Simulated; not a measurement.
**Geometry relaxation, with input and output: SbSI (part 1 of 2)**

SbSI (Pnma, 12 atoms in the cell), computed with DFT PBEsol, scalar-relativistic, plane waves, PAW, no spin polarisation.

The structure derives from an entry of the Crystallography Open Database. It belongs to a series of runs on one base structure; here: cell and atoms relaxed tightly for response.

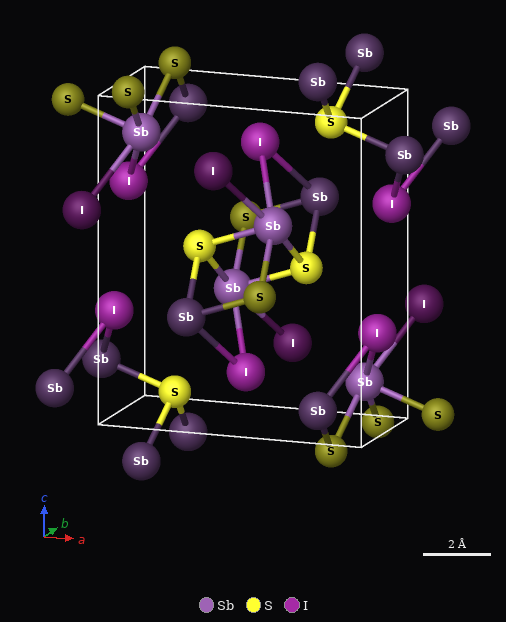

Figure 1. The starting structure (ball-and-stick view of the cell of the calculation, seen slightly off an axis; neighbours outside the cell are drawn fainter).

Input file
```yaml
crystal:
  lattice:
    - [8.4575901636, 0.0, 0.0]
    - [0.0, 4.0353924502, 0.0]
    - [0.0, 0.0, 10.1894146185]
  atoms:
    - { symbol: Sb, position: [0.1203547843, 0.25, 0.8750453941] }
    - { symbol: Sb, position: [0.8796452157, 0.75, 0.1249546059] }
    - { symbol: Sb, position: [0.6203547843, 0.25, 0.6249546059] }
    - { symbol: Sb, position: [0.3796452157, 0.75, 0.3750453941] }
    - { symbol: S, position: [0.8414388636, 0.25, 0.9555036333] }
    - { symbol: S, position: [0.1585611364, 0.75, 0.0444963667] }
    - { symbol: S, position: [0.3414388636, 0.25, 0.5444963667] }
    - { symbol: S, position: [0.6585611364, 0.75, 0.4555036333] }
    - { symbol: I, position: [0.5173403199, 0.25, 0.173425913] }
    - { symbol: I, position: [0.4826596801, 0.75, 0.826574087] }
    - { symbol: I, position: [0.0173403199, 0.25, 0.326574087] }
    - { symbol: I, position: [0.9826596801, 0.75, 0.673425913] }
basis:
  ecutwfc: 420
kpoints:
  mp_grid: { grid: [4, 8, 4] }
hamiltonian:
  xc: pbesol
scf:
  occupations: { method: fixed }
output:
  forces: true
  stress: true
  eigenvalues: true
relax:
  adjacent_minimum: "off"
  f_tol: 0.001
  max_steps: 60
  cell: { stress_tol: 0.01 }
```

Hardware: 4 threads of INTEL XEON PLATINUM @ 2.10GHz (Emerald Rapids), 24 GiB of memory available, shared host.

Command:
```bash
dft run input.yaml --threads 4 --pin off --max-ram 12288MiB --backend cpu --events-out ev --progress --plain --runs-dir out
```

Output
```
Engine: dft, x86_64-unknown-linux-gnu
Pseudopotentials: kind: paw
Pseudopotential: Sb, paw, valence charge 15, recommended cutoff 420 eV (normal), Sb.paw
Pseudopotential: S, paw, valence charge 6, recommended cutoff 420 eV (normal), S.paw
Pseudopotential: I, paw, valence charge 17, recommended cutoff 420 eV (normal), I.paw
Functional definition: PBEsol
  exchange = pbesol_x
  correlation = pbesol_c
Crystal: 12 atoms, lattice volume = 347.762 Å³
Basis set: ecut = 420 eV, 6791 PW (Γ), exchange–correlation on 120×54×144 points (8 copies of the dense FFT grid, shifted against one another)
Bands: 92, of which v1, the nominal top of the filled ones, is band 76 counted from 1 (75 counted from 0)
Symmetry: 8 space group operations
Space group: Pnma (ITA 62), of the structure as read, at distance tolerance 7.0e-5 Å
k-points: 45 of 128
Non-local potential: Sb, projectors of the file, l = 0: 2, l = 1: 2, l = 2: 2, l = 3: 2
Non-local potential: S, projectors of the file, l = 0: 2, l = 1: 2, l = 2: 2
Non-local potential: I, projectors of the file, l = 0: 2, l = 1: 2, l = 2: 2, l = 3: 2
PAW form: soft (Blöchl's): semilocal exchange-correlation on the pseudo side does not see the compensation charge
PAW frozen core: Sb, regenerated for the run's functional, and the local potential with it (the file was generated under x = pbe(κ = 0.804, μ = 0.2195149727645171), c = pbe(β = 0.06672455060314922))
PAW frozen core: S, regenerated for the run's functional, and the local potential with it (the file was generated under x = pbe(κ = 0.804, μ = 0.2195149727645171), c = pbe(β = 0.06672455060314922))
PAW frozen core: I, regenerated for the run's functional, and the local potential with it (the file was generated under x = pbe(κ = 0.804, μ = 0.2195149727645171), c = pbe(β = 0.06672455060314922))
PAW one-centre angular grid: Sb, 590 points (default); XC on 64 Gauss nodes
PAW one-centre angular grid: S, 110 points (default); XC on 64 Gauss nodes
PAW one-centre angular grid: I, 590 points (default); XC on 64 Gauss nodes
Initial density: superposition of atomic densities (neutral atoms: chi_scale 0, normalization atom), corrected by the library's trained network
Initial wavefunctions: pseudopotential atomic-orbital guess
Functional: x = pbesol(κ = 0.804, μ = 0.12345679012345678), c = pbesol(β = 0.046)
SCF iter   1: F=—  HF=-58905.184774 eV  |F-HF|=—  |Δ(HF+E_count)|=         —  Δρ=3.82e-3  dr2=8.01e-2  ethr=1.77e-3  ⟨swp⟩=5.2  Hψ=13605  notcnv=0  defer=615
preconditioner: auto → Resta (q_TF=auto, 2.377 Å⁻¹)  ε∞=4.5  [insulator: Δε(μ)=1.497 eV  Ē_g=9.022 eV  n_scr=82 (ndim 8)  ℏωp=16.9 eV  f_vac=0.005  ε∞_Penn≈4.5]
SCF iter   2: F=—  HF=-58905.161497 eV  |F-HF|=—  |Δ(HF+E_count)|=   2.33e-2  Δρ=1.54e-3  dr2=7.25e-3  ethr=5.27e-5  ⟨swp⟩=2.4  Hψ=7402  notcnv=0  defer=624
SCF iter   3: F=—  HF=-58905.160811 eV  |F-HF|=—  |Δ(HF+E_count)|=   6.85e-4  Δρ=5.15e-4  dr2=8.23e-4  ethr=4.77e-6  ⟨swp⟩=2.0  Hψ=6360  notcnv=0  defer=624
SCF iter   4: F=—  HF=-58905.161037 eV  |F-HF|=—  |Δ(HF+E_count)|=   2.26e-4  Δρ=1.72e-4  dr2=1.11e-4  ethr=5.41e-7  ⟨swp⟩=2.4  Hψ=5038  notcnv=0  defer=612
SCF iter   5: F=—  HF=-58905.161092 eV  |F-HF|=—  |Δ(HF+E_count)|=   5.49e-5  Δρ=2.57e-5  dr2=3.01e-6  ethr=7.29e-8  ⟨swp⟩=2.0  Hψ=5292  notcnv=0  defer=450
SCF iter   6: F=—  HF=-58905.161143 eV  |F-HF|=—  |Δ(HF+E_count)|=   5.11e-5  Δρ=9.54e-6  dr2=3.99e-7  ethr=1.98e-9  ⟨swp⟩=2.0  Hψ=6264  notcnv=0  defer=433
SCF iter   7: F=-58905.161144 eV  HF=-58905.161144 eV  |F-HF|=9.21e-9  |Δ(HF+E_count)|=   1.87e-7  Δρ=2.64e-6  dr2=3.38e-8  ethr=6.58e-11  ⟨swp⟩=16.0  Hψ=24258  notcnv=0
SCF 1 converged in 7 iterations: F = -58905.161144 eV  dr2 = 3.38e-8
  greatest PAW one-centre occupation: 0.999 electrons in one spin orbital (limit 2), on the I atom at site 9 (counted from 0), in its partial waves of l = 2
relax step   1: F+E_penalty+E_count = -58905.16114362 eV  Δ(F+E_penalty+E_count) = +0.000e0 eV  max|allowed force component| = 4.405e-3 eV/Å  Δτ_max = 0.0000 Å  P = -0.001 GPa  Ω = 347.762 Å³  (7 SCF iters, dr2 threshold 1.00e-7 eV, accepted)
Crystal: 12 atoms, lattice volume = 347.724 Å³
Initial density: handed on by an earlier stage of this run
Initial wavefunctions: those handed on with the density
iter 1 solved again at ethr=4.06e-9 eV; its pass at ethr=3.10e-3 eV (dr2=6.17e-6 eV) is discarded
SCF iter   1: F=—  HF=-58905.161198 eV  |F-HF|=—  |Δ(HF+E_count)|=         —  Δρ=4.96e-5  dr2=6.56e-6  ethr=4.06e-9  ⟨swp⟩=3.0  Hψ=16382  notcnv=0  defer=398
preconditioner: auto → Resta (q_TF=auto, 2.377 Å⁻¹)  ε∞=4.5  [insulator: Δε(μ)=1.518 eV  Ē_g=9.010 eV  n_scr=82 (ndim 8)  ℏωp=16.9 eV  f_vac=0.003  ε∞_Penn≈4.5]
SCF iter   2: F=—  HF=-58905.161157 eV  |F-HF|=—  |Δ(HF+E_count)|=   4.05e-5  Δρ=2.54e-5  dr2=1.38e-6  ethr=4.06e-9  ⟨swp⟩=2.4  Hψ=6496  notcnv=0  defer=398
SCF iter   3: F=—  HF=-58905.161157 eV  |F-HF|=—  |Δ(HF+E_count)|=   2.54e-7  Δρ=4.71e-6  dr2=6.15e-8  ethr=9.11e-10  ⟨swp⟩=2.0  Hψ=5186  notcnv=0  defer=398
SCF iter   4: F=—  HF=-58905.161157 eV  |F-HF|=—  |Δ(HF+E_count)|=   2.84e-9  Δρ=8.97e-7  dr2=3.46e-9  ethr=4.04e-11  ⟨swp⟩=2.0  Hψ=6078  notcnv=0  defer=398
SCF iter   5: F=-58905.161157 eV  HF=-58905.161157 eV  |F-HF|=1.67e-10  |Δ(HF+E_count)|=  5.38e-10  Δρ=3.01e-7  dr2=5.17e-10  ethr=1.00e-12  ⟨swp⟩=10.5  Hψ=21235  notcnv=0
SCF 2 converged in 5 iterations: F = -58905.161157 eV  dr2 = 5.17e-10
relax step   2: F+E_penalty+E_count = -58905.16115722 eV  Δ(F+E_penalty+E_count) = -1.359e-5 eV  max|allowed force component| = 2.936e-3 eV/Å  Δτ_max = 0.0010 Å  P = +0.002 GPa  Ω = 347.724 Å³  energy of the carried Pulay correction = +6.339e-6 eV  (5 SCF iters, dr2 threshold 1.21e-9 eV, accepted)
Crystal: 12 atoms, lattice volume = 347.705 Å³
iter 1 solved again at ethr=2.36e-9 eV; its pass at ethr=3.10e-3 eV (dr2=3.59e-6 eV) is discarded
SCF iter   1: F=—  HF=-58905.161207 eV  |F-HF|=—  |Δ(HF+E_count)|=         —  Δρ=3.48e-5  dr2=3.88e-6  ethr=2.36e-9  ⟨swp⟩=2.9  Hψ=16248  notcnv=0  defer=387
preconditioner: auto → Resta (q_TF=auto, 2.377 Å⁻¹)  ε∞=4.5  [insulator: Δε(μ)=1.519 eV  Ē_g=9.010 eV  n_scr=82 (ndim 8)  ℏωp=16.9 eV  f_vac=0.003  ε∞_Penn≈4.5]
SCF iter   2: F=—  HF=-58905.161167 eV  |F-HF|=—  |Δ(HF+E_count)|=   4.01e-5  Δρ=1.57e-5  dr2=6.38e-7  ethr=2.36e-9  ⟨swp⟩=2.0  Hψ=7103  notcnv=0  defer=387
SCF iter   3: F=—  HF=-58905.161167 eV  |F-HF|=—  |Δ(HF+E_count)|=   1.36e-7  Δρ=4.24e-6  dr2=5.17e-8  ethr=4.20e-10  ⟨swp⟩=2.0  Hψ=6802  notcnv=0  defer=387
SCF iter   4: F=—  HF=-58905.161167 eV  |F-HF|=—  |Δ(HF+E_count)|=  1.60e-10  Δρ=9.23e-7  dr2=3.89e-9  ethr=3.40e-11  ⟨swp⟩=2.0  Hψ=5360  notcnv=0  defer=387
SCF iter   5: F=-58905.161167 eV  HF=-58905.161167 eV  |F-HF|=5.82e-11  |Δ(HF+E_count)|=  1.24e-10  Δρ=2.83e-7  dr2=4.56e-10  ethr=1.00e-12  ⟨swp⟩=10.3  Hψ=21560  notcnv=0
SCF 3 converged in 5 iterations: F = -58905.161167 eV  dr2 = 4.56e-10
  greatest PAW one-centre occupation: 0.999 electrons in one spin orbital (limit 2), on the I atom at site 11 (counted from 0), in its partial waves of l = 2
relax step   3: F+E_penalty+E_count = -58905.16116691 eV  Δ(F+E_penalty+E_count) = -9.695e-6 eV  max|allowed force component| = 7.629e-4 eV/Å  Δτ_max = 0.0007 Å  P = +0.000 GPa  Ω = 347.705 Å³  energy of the carried Pulay correction = +9.489e-6 eV  (5 SCF iters, dr2 threshold 5.39e-10 eV, accepted)
Initial wavefunctions: pseudopotential atomic-orbital guess (no wavefunctions were taken with the density)
iter 1 solved again at ethr=3.79e-7 eV; its pass at ethr=3.10e-3 eV (dr2=5.76e-4 eV) is discarded
SCF iter   1: F=—  HF=-58905.161106 eV  |F-HF|=—  |Δ(HF+E_count)|=         —  Δρ=7.34e-7  dr2=1.90e-9  ethr=3.79e-7  ⟨swp⟩=3.0  Hψ=24435  notcnv=0  defer=623
eigensolver tolerance schedule: the retry pair's looser diagonalisation over-reported the residual by 303666.07 of it (diagonalisation noise at an unbounded share of the residual, at the tolerance the schedule requests for it); recorded, not acted on — ethr = c·dr2/N_el stays at c = 1.0e-1
preconditioner: auto → Resta (q_TF=auto, 2.377 Å⁻¹)  ε∞=4.5  [insulator: Δε(μ)=1.519 eV  Ē_g=9.040 eV  n_scr=82 (ndim 8)  ℏωp=16.9 eV  f_vac=0.003  ε∞_Penn≈4.5]
SCF iter   2: F=—  HF=-58905.161156 eV  |F-HF|=—  |Δ(HF+E_count)|=   5.07e-5  Δρ=4.63e-7  dr2=1.26e-9  ethr=1.25e-12  ⟨swp⟩=4.2  Hψ=13091  notcnv=0  defer=620
SCF iter   3: F=—  HF=-58905.161156 eV  |F-HF|=—  |Δ(HF+E_count)|=  1.89e-10  Δρ=3.05e-7  dr2=4.98e-10  ethr=1.00e-12  ⟨swp⟩=1.0  Hψ=3747  notcnv=0  defer=620
SCF iter   4: F=—  HF=-58905.161156 eV  |F-HF|=—  |Δ(HF+E_count)|=  7.28e-11  Δρ=7.06e-8  dr2=2.48e-11  ethr=1.00e-12  ⟨swp⟩=2.4  Hψ=5240  notcnv=0  defer=620
SCF iter   5: F=—  HF=-58905.161156 eV  |F-HF|=—  |Δ(HF+E_count)|=  3.64e-11  Δρ=8.35e-8  dr2=3.01e-11  ethr=1.00e-12  ⟨swp⟩=1.0  Hψ=3744  notcnv=0  defer=620
SCF iter   6: F=—  HF=-58905.161156 eV  |F-HF|=—  |Δ(HF+E_count)|=  2.18e-11  Δρ=5.64e-8  dr2=1.48e-11  ethr=1.00e-12  ⟨swp⟩=1.0  Hψ=3744  notcnv=0  defer=620
SCF iter   7: F=-58905.161156 eV  HF=-58905.161156 eV  |F-HF|=2.18e-11  |Δ(HF+E_count)|=  7.28e-12  Δρ=2.66e-8  dr2=3.23e-12  ethr=1.00e-12  ⟨swp⟩=16.8  Hψ=27093  notcnv=0
SCF 4 converged in 7 iterations: F = -58905.161156 eV  dr2 = 3.23e-12
relax step   4: F+E_penalty+E_count = -58905.16115625 eV  Δ(F+E_penalty+E_count) = +1.066e-5 eV  max|allowed force component| = 7.610e-4 eV/Å  Δτ_max = 0.0000 Å  P = +0.000 GPa  Ω = 347.705 Å³  stress off target by 2.34e-3 GPa  SCF on the basis re-selected at this cell (its energy is not comparable with the rows above)  (7 SCF iters)
```

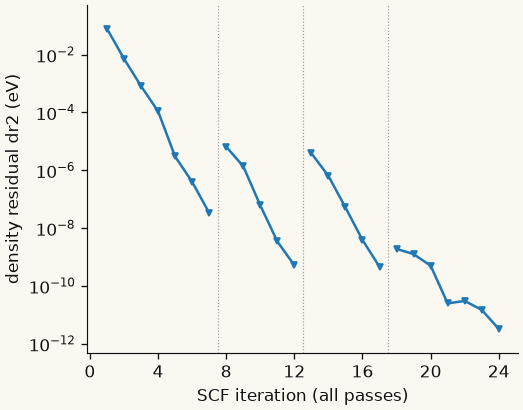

Figure 2. Convergence of the self-consistent field: density residual dr2 against the SCF iteration. The dotted lines part the SCF passes of the relaxation: geometry steps, rejected trials and re-solves on a re-selected basis. The passes take 7, 5, 5 and 7 iterations.

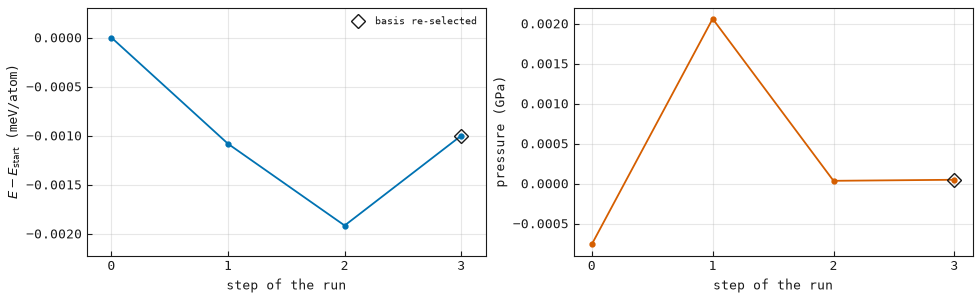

Figure 3. Progress of the relaxation, step by step (the first geometry is step 0 here and step 1 in the log). After 2 geometry steps the energy has fallen by next to nothing (0.0 meV per atom). Largest force component: 0.0044 eV/Å at the start, 0.00076 eV/Å at the end. Pressure: 0.00 GPa at the start and 0.00 GPa at the end. The atoms keep their places relative to the cell (all moves are under 0.005 Å). The space group stays Pnma (No. 62). A last SCF at the same geometry on a re-selected plane-wave basis shifts the energy by +0.0 meV per atom.

```
basis re-selected at this cell: Δ(F+E_penalty+E_count) = +1.066e-5 eV, ΔP = +0.000 GPa vs the last step (what re-selecting the basis moved, of the pressure what is left beyond the Pulay correction that the steps carried, after the strain that the cell walked since its last selection, with what the two solves' SCF thresholds leave and, on support functions, any second-order correction that the steps lacked; it is no measure of the basis error at this ecutwfc). This SCF's stress stands 2.34e-3 GPa from its target on what of the cell is left free (relax.cell.stress_tol is 1.00e-2 GPa) and its largest allowed force component is 7.61e-4 eV/Å (relax.f_tol is 1.00e-3 eV/Å): within both
SCF converged after 7 iterations
Free energy (F): -58905.161156 eV
Harris-Foulkes:  -58905.161156 eV  (|F-HF|=2.18e-11)
Internal energy: -58905.161156 eV  (E = F + TS)
E sigma→0 (E₀):  -58905.161156 eV
Fermi energy:    7.054480 eV
--- Per-component energies (eV) ---
  E_band       = -2212.134947
  E_kinetic    = 2006.882008
  E_local      = -14996.868879  (includes V_loc(G=0)·N_el)
  E_nonlocal   = 1212.298391
  E_hartree    = 7231.308003
  E_xc         = -1441.721367
  E_vxc        = -1247.402570  (∫ρ·V_xc dr)
  E_paw        = -39273.516306  (= ΣΔE_a)
  E_vpaw       = -3649.659931  (= ΣTr[D̂ρ^β])
  E_aug_tail   = 0.000056  (compensation charges beyond the density's cutoff)
  E_ewald      = -13646.766854
  E_core_change = 3.223794  (= ΣΔE_core)
  E_smearing   = -0.000000  (= −TS)
  E_closure    = 0.000000  (closes the sum)
  Σ components = -58905.161156   (vs F -58905.161156, Δ=0.00e0)
```

Timing: the PBEsol cell relaxation behind this (12 atoms in its input) took 57 s (wall time) on 4 threads of Intel Xeon Platinum 8581C (Emerald Rapids). The machine was shared, so the time is rough. The program was a development build.
